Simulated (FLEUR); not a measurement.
## A series of single points on PdTe2

System: PdTe2 (3 atoms in the cell).
Method: Kohn-Sham DFT of a periodic cell, PBEsol, all-electron, no spin polarisation (FLEUR MaX-R8.1 (later development tree)).

The 5 runs differ only in the geometry, by an even scaling of the cell at fixed fractional positions. The structure derives from an entry of the Crystallography Open Database.

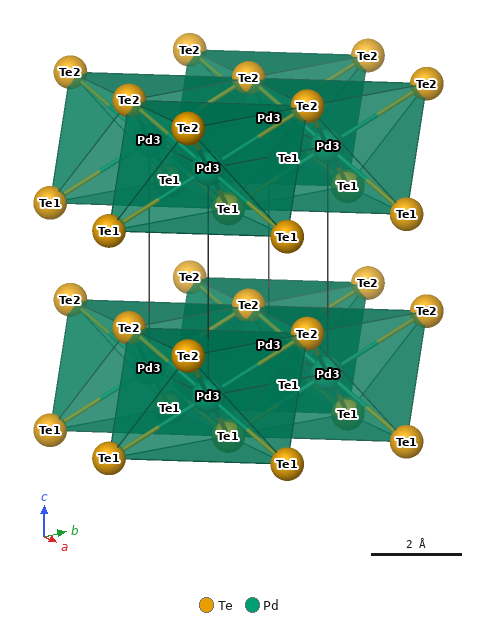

Figure 1. The structure of run 3 (polyhedral view of the cell of the calculation, seen slightly off an axis; polyhedra are completed across the faces of the cell; atoms are numbered from 1 in the order of the input).

**Input of run 3**
```
<?xml version="1.0" encoding="UTF-8" standalone="no"?>
<fleurInput fleurInputVersion="0.39">
   <comment>
      Te2Pd                                                                                               
   </comment>
   <calculationSetup>
      <cutoffs Kmax="4.58" Gmax="14.2" GmaxXC="14.2" numbands="0"/>
      <scfLoop itmax="60" minDistance="0.00001" maxIterBroyd="15" imix="Anderson" alpha="0.05" precondParam="0.0" spinf="2.0" sdNocoIR="T"/>
      <coreElectrons ctail="T" frcor="F" kcrel="0" coretail_lmax="0"/>
      <xcFunctional name="PBEs" relativisticCorrections="F"/>
      <magnetism jspins="1"/>
      <soc l_soc="F" theta="0.0" phi="0.0" spav="F"/>
      <expertModes spex="0" secvar="F"/>
      <geometryOptimization l_f="F" forcealpha="1.0" forcemix="BFGS" epsdisp="0.00001" epsforce="0.00001"/>
      <ldaU l_linMix="F" mixParam="0.05" spinf="1.0"/>
   </calculationSetup>
   <cell>
      <bzIntegration valenceElectrons="62.0" mode="hist" fermiSmearingEnergy="0.00183747">
         <kPointListSelection listName="default-1"/>
         <!-- k-points included here -->
         <xi:include xmlns:xi="http://www.w3.org/2001/XInclude" href="kpts.xml"> </xi:include>
      </bzIntegration>
      <!-- symmetry operations included here -->
      <xi:include xmlns:xi="http://www.w3.org/2001/XInclude" href="sym.xml"> </xi:include>
      <bulkLattice scale="1.0000000000">
         <bravaisMatrix>
            <row-1>    7.6278795019479002     0.0000000000000000     0.0000000000000000</row-1>
            <row-2>   -3.8139397509739501     6.6059374257390404     0.0000000000000000</row-2>
            <row-3>    0.0000000000000000     0.0000000000000000     9.6871140599245198</row-3>
         </bravaisMatrix>
      </bulkLattice>
   </cell>
   <atomSpecies>
      <species name="Tellurium (Te)" element="Te" atomicNumber="52">
         <mtSphere radius="2.14" gridPoints="731" logIncrement="0.018"/>
         <atomicCutoffs lmax="9" lnonsphr="7"/>
         <electronConfig flipSpins="F">
            <coreConfig>(1s1/2) (2s1/2) (2p1/2) (2p3/2) (3s1/2) (3p1/2) (3p3/2) (4s1/2) (3d3/2) (3d5/2)</coreConfig>
            <valenceConfig>(4p1/2) (4p3/2) (5s1/2) (4d3/2) (4d5/2) (5p1/2) (5p3/2)</valenceConfig>
            <stateOccupation state="(5p1/2)" spinUp="0.666667" spinDown="0.666667"/>
            <stateOccupation state="(5p3/2)" spinUp="1.333333" spinDown="1.333333"/>
         </electronConfig>
         <energyParameters s="5" p="5" d="5" f="4"/>
         <lo type="SCLO" l="1" n="4" eDeriv="0"/>
         <lo type="SCLO" l="1" n="4" eDeriv="1"/>
         <lo type="SCLO" l="2" n="4" eDeriv="0"/>
         <lo type="SCLO" l="2" n="4" eDeriv="1"/>
         <lo type="SCLO" l="0" n="5" eDeriv="2"/>
         <lo type="SCLO" l="3" n="4" eDeriv="2"/>
      </species>
      <species name="Palladium (Pd)" element="Pd" atomicNumber="46">
         <mtSphere radius="2.38" gridPoints="811" logIncrement="0.016"/>
         <atomicCutoffs lmax="10" lnonsphr="8"/>
         <electronConfig flipSpins="F">
            <coreConfig>(1s1/2) (2s1/2) (2p1/2) (2p3/2) (3s1/2) (3p1/2) (3p3/2) (3d3/2) (3d5/2)</coreConfig>
            <valenceConfig>(4s1/2) (4p1/2) (4p3/2) (5s1/2) (4d3/2) (4d5/2)</valenceConfig>
            <stateOccupation state="(5s1/2)" spinUp="0.500000" spinDown="0.500000"/>
            <stateOccupation state="(4d3/2)" spinUp="1.800000" spinDown="1.800000"/>
            <stateOccupation state="(4d5/2)" spinUp="2.700000" spinDown="2.700000"/>
         </electronConfig>
         <energyParameters s="5" p="5" d="4" f="4"/>
         <lo type="SCLO" l="0" n="4" eDeriv="0"/>
         <lo type="SCLO" l="1" n="4" eDeriv="0"/>
         <lo type="SCLO" l="1" n="4" eDeriv="1"/>
         <lo type="SCLO" l="2" n="4" eDeriv="2"/>
         <lo type="SCLO" l="3" n="4" eDeriv="2"/>
      </species>
   </atomSpecies>
   <atomGroups>
      <atomGroup species="Tellurium (Te)">
         <relPos label="                   1">-1.000/3.000 1.000/3.000 -1.000/4.000</relPos>
         <relPos label="                   2">1.000/3.000 -1.000/3.000 1.000/4.000</relPos>
         <force calculate="T" relaxXYZ="TTT"/>
      </atomGroup>
      <atomGroup species="Palladium (Pd)">
         <relPos label="                   3">.0000000000 .0000000000 .0000000000</relPos>
         <force calculate="T" relaxXYZ="TTT"/>
      </atomGroup>
   </atomGroups>
   <output dos="F" band="F" slice="F">
      <checks vchk="F" cdinf="F"/>
      <bandDOS minEnergy="-.5*Htr" maxEnergy="0.5*Htr" sigma="0.015" storeEVData="T"/>
      <vacuumDOS vacdos="F" integ="F" star="F" nstars="0" locx1="0.0" locy1="0.0" locx2="0.0" locy2="0.0" nstm="0" tworkf="0.0"/>
      <unfoldingBand unfoldBand="F" supercellX="1" supercellY="1" supercellZ="1"/>
      <plotting iplot="0" polar="F">
         <plot TwoD="T" vec1="  1.0  0.0  0.0" vec2="  0.0  1.0  0.0" vec3="  0.0  0.0  1.0" zero="  0.0  0.0  0.0" file="plot"/>
      </plotting>
      <chargeDensitySlicing numkpt="0" minEigenval="0.0" maxEigenval="0.0" nnne="0" pallst="F"/>
      <specialOutput eonly="F"/>
      <moessbauerParams electricFieldGradient="T" isomerShift="T" coreHyperfine="T" valenceHyperfine="T"/>
      <magneticCircularDichroism mcd="F" energyLo="-10.0" energyUp="0.0"/>
   </output>
  <!-- We include the file relax.xml here to enable relaxations (see documentation) -->
  <xi:include xmlns:xi="http://www.w3.org/2001/XInclude" href="relax.xml"> <xi:fallback/> </xi:include>
</fleurInput>
```

Command:
```bash
inpgen -f crystal.txt -profile fastHighL; fleur_MPI
```

Run 4 has the same physical settings and fractional positions; its lattice vectors (Å) are:
```
   4.089618    0.000000    0.000000
  -2.044809    3.541713    0.000000
   0.000000    0.000000    5.193658
```

**Results, with one run withheld**

| run | volume per atom (Å³) | free energy per atom, from the lowest run given (meV) |
| --- | --- | --- |
| 1 | 22.664 | 53.83 |
| 2 | 23.147 | 28.35 |
| 3 | 24.111 | 0.00 |
| 4 | 25.075 | ? |
| 5 | 25.558 | 3.04 |

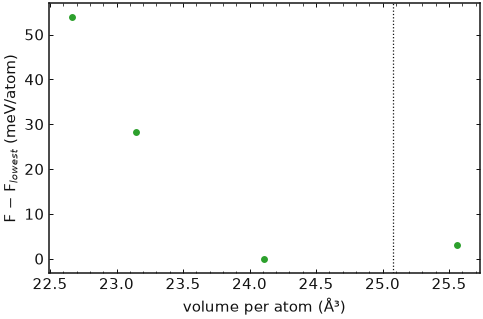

Figure 2. Free energy per atom of the runs given; the dotted line marks run 4.

Fit the runs given and predict run 4.

A quadratic polynomial in V^(−2/3) (the Birch–Murnaghan form), fitted to the 4 runs given, misses them by at most 0.06 meV per atom. With x = V^(−2/3) − 0.12076 Å⁻², it reads F = 5.4471 + 6933.7 x + 1.1798e+06 x² (meV per atom). At run 4 it gives −3.33 meV per atom, and the run itself gives −3.18. The fit has its minimum at 24.727 Å³ per atom, where V d²F/dV² gives 94.3 GPa. Cell shape and fractional positions are held, so this is the stiffness under even scaling; the relaxed bulk modulus wasn't computed and can be far lower in a crystal of layers, chains or molecules like this one.

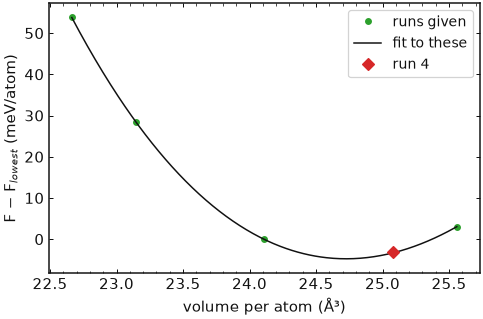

Figure 3. The fit and the withheld run.

**Output (run 4)**
```
Welcome to FLEUR        (www.flapw.de)
      MaX-Release 8.1          (www.max-centre.eu)

 ========== k-point set info ==========
 Selected k-point list: default-1
 k-point list type: mesh
 8 x 8 x 5
 Number of k points: 40

 ------------Calculation Setup---------------------------
 Number of MPI-tasks      :            1
 Number of PE/node        :            1
 Number of OMP-threads    :            1
 Most efficient MPI parallelization for:
           1           2           4           5           8          10          20          40
 Additional eigenvalue parallelization possible
 Number of basis functions:          981
 Approximate size of matrices (H+S) per k-point:         0.014 GB
 --------------------------------------------------------

 Iteration:     1   Distance:       9.16824879 me/bohr^3

 Iteration:     2   Distance:       7.99809999 me/bohr^3

 Iteration:     3   Distance:       4.54267664 me/bohr^3

 Iteration:     4   Distance:       2.24587309 me/bohr^3

 Iteration:     5   Distance:       2.30974298 me/bohr^3

 Iteration:     6   Distance:       0.43195951 me/bohr^3

 Iteration:     7   Distance:       0.56902568 me/bohr^3

 Iteration:     8   Distance:       0.09125314 me/bohr^3

 Iteration:     9   Distance:       0.02822328 me/bohr^3

 Iteration:    10   Distance:       0.02211818 me/bohr^3

 Iteration:    11   Distance:       0.00714881 me/bohr^3

 Iteration:    12   Distance:       0.00311728 me/bohr^3

 Iteration:    13   Distance:       0.00060583 me/bohr^3

 Iteration:    14   Distance:       0.00008139 me/bohr^3

 Iteration:    15   Distance:       0.00007717 me/bohr^3

 Iteration:    16   Distance:       0.00006076 me/bohr^3

 Iteration:    17   Distance:       0.00003020 me/bohr^3

 Iteration:    18   Distance:       0.00000851 me/bohr^3

 ********************************************************************
 Run finished successfully
 Stop message:
   all done
 ********************************************************************
```

Run times: 5 timed runs behind this (PBEsol equation of state; inputs of 3 atoms) needed 3.4 to 4.3 min of wall time each (median 3.9 min), on one thread of Arm Neoverse V2. The hosts were shared with other jobs.
